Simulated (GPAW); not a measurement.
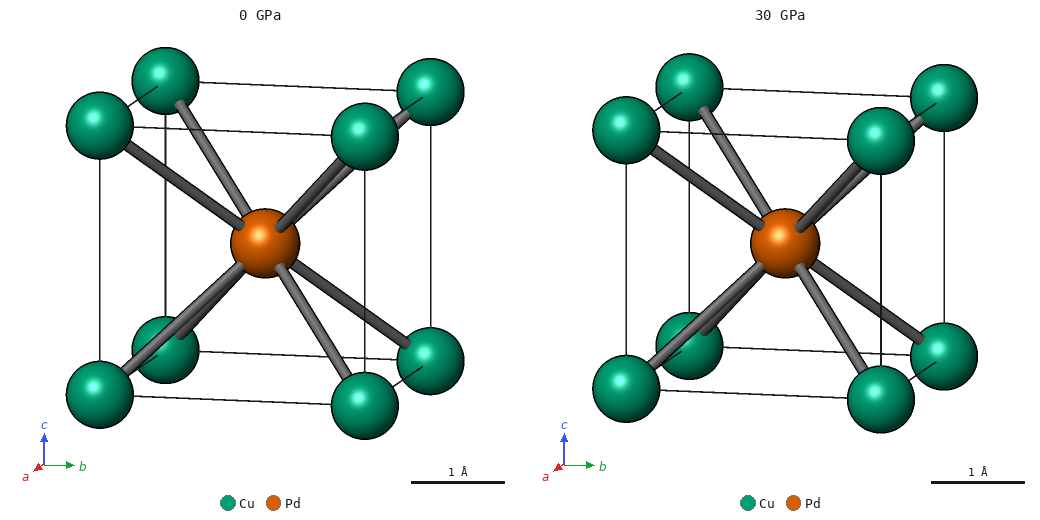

CuPd, caesium chloride (CsCl, B2) type, space group Pm-3m (No. 221), relaxed (cell and atoms) under a series of hydrostatic pressures; the conventional cell is drawn at the lowest and the highest, to one scale (sticks follow a distance rule). The start was a structure as deposited in the Crystallography Open Database.

Alike in all runs: GPAW 26.7.0; functional PBEsol; potentials PAW data sets generated in the run's folder for this functional; cutoff 600 eV; k mesh 9 × 9 × 9 on the run's cell of 2 atoms; occupations fermi-dirac, width 0.05 eV; no spin polarisation; no spin-orbit coupling.

| pressure (GPa) | volume (Å³/atom) | a (Å) |
| --- | --- | --- |
| 0.1 | 13.070 | 2.968 |
| 2.2 | ? | ? |
| 5.0 | 12.747 | 2.943 |
| 9.9 | 12.464 | 2.921 |
| 19.7 | 11.994 | 2.884 |
| 30.0 | 11.593 | 2.852 |

What equation of state do the given rows imply, and what volume does it predict for the missing row?

Answer. The fit gives V0 = 13.08 Å³/atom, B0 = 183 GPa and B0′ = 5.1, which puts the volume at 2.2 GPa at 12.92 Å³/atom. The run gave volume 12.924 Å³/atom; a 2.957 Å.

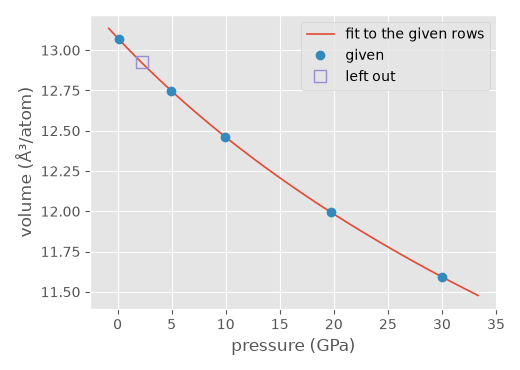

Volume against pressure, with the fit. The structure was kept in its own symmetry, so a change to another phase within this range wouldn't be seen.

Caveat: later steps reuse the first step's grids.

Time and hardware: 6 timed runs behind this (PBEsol cell relaxation; inputs of 2 atoms) needed 49 to 78 s of wall time each (median 63 s), on one thread of Arm Neoverse V2. The hosts were shared, so the times are rough.
